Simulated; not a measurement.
A periodic structure is given below.

```cif
data_structure
_symmetry_space_group_name_H-M 'P 1'
_symmetry_Int_Tables_number 1
_cell_length_a 4.5887
_cell_length_b 4.5887
_cell_length_c 11.4299
_cell_angle_alpha 90.000
_cell_angle_beta 90.000
_cell_angle_gamma 120.000
_cell_volume 208.42
loop_
_atom_site_label
_atom_site_type_symbol
_atom_site_fract_x
_atom_site_fract_y
_atom_site_fract_z
_atom_site_occupancy
Te1 Te 0.00000 0.00000 0.13123 1
Cd1 Cd 0.33333 0.66667 0.21318 1
Te2 Te 0.33333 0.66667 0.45903 1
Cd2 Cd 0.66667 0.33333 0.54097 1
Te3 Te 0.66667 0.33333 0.78682 1
Cd3 Cd 0.00000 0.00000 0.86877 1
```

**Describe what this structure looks like.**

It has the composition CdTe. Space group: P3m1 (No. 156). Lattice: primitive hexagonal. Content of the cell: 3 Cd, 3 Te (Z = 3). About every Te there are four Cd in a distorted tetrahedral arrangement at 2.81 to 3.00 Å. Cd is linked to four Te in a distorted tetrahedral arrangement at 2.81 to 3.00 Å. The bonds build a three-dimensional framework.

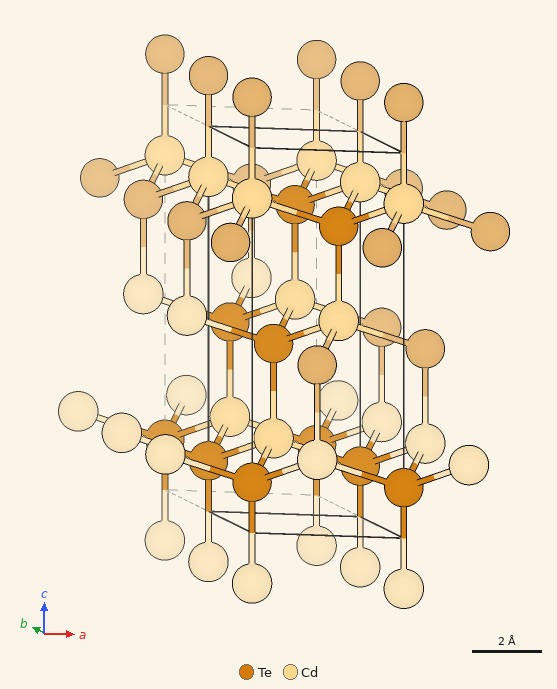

A ball-and-stick picture of a crystal structure, seen slightly off an axis. One conventional unit cell is drawn solid; the view covers 1×2×1 cells. Every bond is drawn to its end, so some atoms lie outside the box, in fainter colours.

It derives from a structure based on an entry of the Crystallography Open Database, from which, or from its relaxed cell, a slab was cut. Earlier steps of the study may have refined or changed the cell and positions. It was run through an electronic-structure code as a DFT input.

A run of the PBEsol single point behind this (6 atoms in its input) needed 3.4 s of wall time on one thread of AMD EPYC 9R45 (Zen 5), with a peak memory of 0.49 GiB. Launch command: `dft run input.yaml --threads 1 --pin off --max-ram 2560MiB --backend cpu --events-out ev --progress --plain --runs-dir out`. The host was shared, so the time is rough. The program was a development build.
